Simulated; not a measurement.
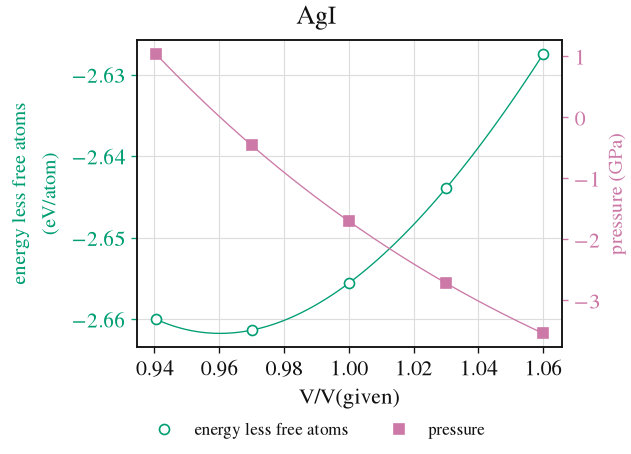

Computed with an electronic-structure code: periodic Kohn-Sham DFT of a crystal at fixed atoms, scaled to the stated factor times the given cell; pressure positive in compression, energy less spherical unpolarised free atoms. Level: PBEsol.

- method: all-electron LAPW
- relativity: scalar
- k mesh: 8×8×8
- occupations: Fermi–Dirac
- smearing width: 0.02 eV
- basis error target: 0.25 (meV/atom)
- nucleus: Gaussian

Cell as given: a = 4.290 Å, b = 4.290 Å, c = 4.290 Å, α = 60.00°, β = 60.00°, γ = 60.00°; 2 atoms.

Figure. Energy less free atoms and pressure against V/V(given) for AgI, space group Fm-3m (No. 225).

V(given) is 27.91 Å³/atom.

A third-order Birch–Murnaghan fit gives V0 = 26.80 Å³/atom, B0 = 46.8 GPa and B′ = 5.4. The energy less free atoms is −2.6600 eV/atom at V/V(given) 0.941 and −2.6275 eV/atom at 1.060; the lowest computed point is at V/V(given) 0.970 (−2.6613 eV/atom). The pressure falls from 1.037 GPa at V/V(given) 0.941 to −3.540 GPa at 1.060, and changes sign near 0.961.

Note: no spin-orbit coupling on heavy atoms; small gap, it may come from the mesh.

Cost: 5 timed runs behind this (inputs of 2 atoms) needed 8.8 to 18 s of wall time each (median 8.9 s), on one thread of Arm Neoverse V2. Launch command: `dft run input.yaml --threads 1 --pin off --max-ram 3072MiB --backend cpu --events-out ev --progress --plain --runs-dir out`. The hosts were shared, and the program was a development build.
